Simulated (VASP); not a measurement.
**Energy of BiClO along an even scaling of the cell**

System: BiClO (6 atoms in the cell).
Method: Kohn-Sham DFT of a periodic cell, PBEsol, VASP PAW PBE potentials, recommended, no spin polarisation (VASP 6.6.1).

The 7 runs differ only in the geometry, by an even scaling of the cell at fixed fractional positions. The structure derives from an entry of the Crystallography Open Database.

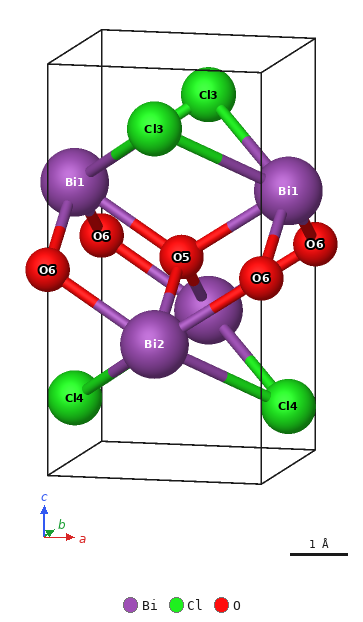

Figure 1. The structure of run 4 (ball-and-stick view of the cell of the calculation, seen slightly off an axis; atoms are numbered from 1 in the order of the input).

**INCAR of run 4**
```
SYSTEM = BiClO
PREC = Accurate
ENCUT = 520
EDIFF = 1E-7
ISMEAR = -1
SIGMA = 0.05
LREAL = .FALSE.
LASPH = .TRUE.
NELM = 100
ALGO = Normal
ISIF = 2
LWAVE = .FALSE.
LCHARG = .TRUE.
GGA = PS
LVHAR = .TRUE.
NBANDS = 37
KPAR = 2
```

**KPOINTS of run 4**
```
regular mesh
0
G
  7 7 4
  0 0 0
```

**POSCAR of run 4**
```
BiClO
1.0
    3.8855100000      0.0000000000      0.0000000000
    0.0000000000      3.8855100000      0.0000000000
    0.0000000000      0.0000000000      7.3489000000
Bi Cl O
2 2 2
Direct
    0.0000000000      0.5000000000      0.6709600000
    0.5000000000      0.0000000000      0.3290400000
    0.5000000000      0.0000000000      0.8528000000
    0.0000000000      0.5000000000      0.1472000000
    0.5000000000      0.5000000000      0.5000000000
    0.0000000000      0.0000000000      0.5000000000
```

Command:
```bash
cat potpaw_PBE.64/Bi_d/POTCAR potpaw_PBE.64/Cl/POTCAR potpaw_PBE.64/O/POTCAR > POTCAR
mpirun -np 2 vasp_std > vasp.out
```

Lattice vectors (Å) and fractional positions of run 4:
```
   3.885510    0.000000    0.000000
   0.000000    3.885510    0.000000
   0.000000    0.000000    7.348900
Bi  0.000000  0.500000  0.670960
Bi  0.500000  0.000000  0.329040
Cl  0.500000  0.000000  0.852800
Cl  0.000000  0.500000  0.147200
O   0.500000  0.500000  0.500000
O   0.000000  0.000000  0.500000
```

Run 3 has the same physical settings and fractional positions; its lattice vectors (Å) are:
```
   3.859432    0.000000    0.000000
   0.000000    3.859432    0.000000
   0.000000    0.000000    7.299577
```

**Results, with one run withheld**

| run | volume per atom (Å³) | free energy per atom, from the lowest run given (meV) | pressure (GPa) | gap on the mesh (eV) |
| --- | --- | --- | --- | --- |
| 1 | 17.382 | 23.61 | 7.02 | 2.53 |
| 2 | 17.752 | 10.13 | 4.37 | 2.53 |
| 3 | 18.121 | ? | ? | ? |
| 4 | 18.491 | 0.00 | −0.12 | 2.52 |
| 5 | 18.861 | 2.19 | −2.02 | 2.51 |
| 6 | 19.231 | 8.54 | −3.73 | 2.50 |
| 7 | 19.601 | 18.64 | −5.26 | 2.49 |

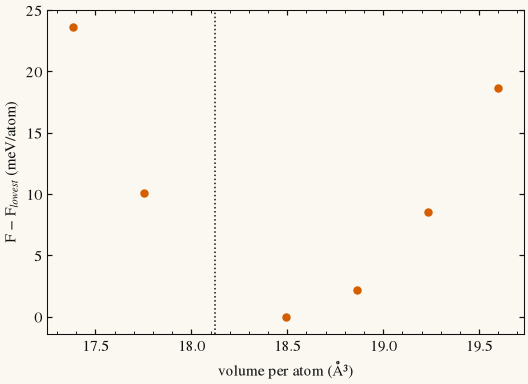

Figure 2. Free energy per atom of the runs given; the dotted line marks run 3.

Estimate the energy of run 3 from the others.

A cubic polynomial in V^(−2/3) (the Birch–Murnaghan form), fitted to the 6 runs given, misses them by under 0.01 meV per atom. With x = V^(−2/3) − 0.14283 Å⁻², it reads F = 0.016479 − 195.67 x + 6.3864e+05 x² + 1.1569e+06 x³ (meV per atom). At run 3 it gives 2.48 meV per atom, and the run itself gives 2.47. The slope of the fit gives a pressure −dF/dV of 2.16 GPa there, and the run prints 2.00 GPa. The two needn't agree exactly: the fit is approximate, and the printed stress carries an error of its own. The fit has its minimum at 18.496 Å³ per atom, where V d²F/dV² gives 101 GPa. Cell shape and fractional positions are held, so this is the stiffness under even scaling; the relaxed bulk modulus wasn't computed and can be far lower in a crystal of layers, chains or molecules like this one. The gap on the mesh lies between 2.49 eV (run 7) and 2.53 eV (run 2); run 3 has 2.53 eV. These are gaps of this functional on this mesh, which can miss the band edges; they aren't the measured gap.

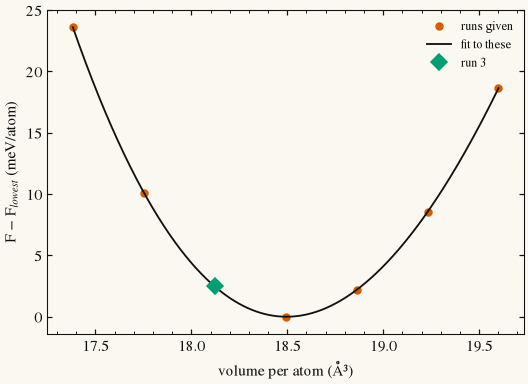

Figure 3. The fit and the withheld run.

**OSZICAR and lines of OUTCAR (run 3)**
```
N       E                     dE             d eps       ncg     rms          rms(c)
DAV:   1     0.681342413152E+03    0.68134E+03   -0.28102E+04  2220   0.175E+03
DAV:   2     0.671532495141E+02   -0.61419E+03   -0.59130E+03  2308   0.493E+02
DAV:   3    -0.297082824907E+02   -0.96862E+02   -0.94234E+02  2643   0.194E+02
DAV:   4    -0.345796137551E+02   -0.48713E+01   -0.48288E+01  2601   0.453E+01
DAV:   5    -0.347505643169E+02   -0.17095E+00   -0.17088E+00  2928   0.899E+00    0.118E+01
DAV:   6    -0.309602418831E+02    0.37903E+01   -0.13123E+01  3481   0.394E+01    0.514E+00
DAV:   7    -0.308758488940E+02    0.84393E-01   -0.28125E+00  2481   0.902E+00    0.314E+00
DAV:   8    -0.308636569976E+02    0.12192E-01   -0.53179E-01  2675   0.385E+00    0.132E+00
DAV:   9    -0.308512307149E+02    0.12426E-01   -0.49380E-02  3341   0.182E+00    0.442E-01
DAV:  10    -0.308517656916E+02   -0.53498E-03   -0.12970E-02  2758   0.839E-01    0.975E-02
DAV:  11    -0.308518095896E+02   -0.43898E-04   -0.78675E-04  3058   0.187E-01    0.407E-02
DAV:  12    -0.308518252592E+02   -0.15670E-04   -0.11755E-04  2676   0.727E-02    0.156E-02
DAV:  13    -0.308518242457E+02    0.10135E-05   -0.25509E-05  3208   0.313E-02    0.535E-03
DAV:  14    -0.308518240790E+02    0.16671E-06   -0.17974E-06  2632   0.850E-03    0.147E-03
DAV:  15    -0.308518239769E+02    0.10215E-06   -0.11922E-07  1621   0.238E-03    0.919E-04
DAV:  16    -0.308518238957E+02    0.81111E-07   -0.69022E-08  1470   0.214E-03
   1 F= -.30851824E+02 E0= -.30851824E+02  d E =-.198846E-10
[... from OUTCAR:]
  free energy    TOTEN  =       -30.85182390 eV
  energy without entropy =      -30.85182390  energy(sigma->0) =      -30.85182390
 E-fermi :   6.1057     XC(G=0): -10.6537     alpha+bet :-12.0260
  free  energy   TOTEN  =       -30.8518238957 eV
  energy  without entropy=      -30.8518238957  energy(sigma->0) =      -30.85182390
```

Notes: Spin–orbit coupling is left out, which matters for Bi.

Wall-clock times with 6 atoms in the input: PBEsol equation of state (6 runs), 44 to 63 s each; PBEsol single point, 61 s. They ran on 2 MPI ranks of Intel Xeon Platinum 8488C (Sapphire Rapids). The times give a sense of scale, and aren't a controlled comparison. The hosts were shared, so the times are rough.
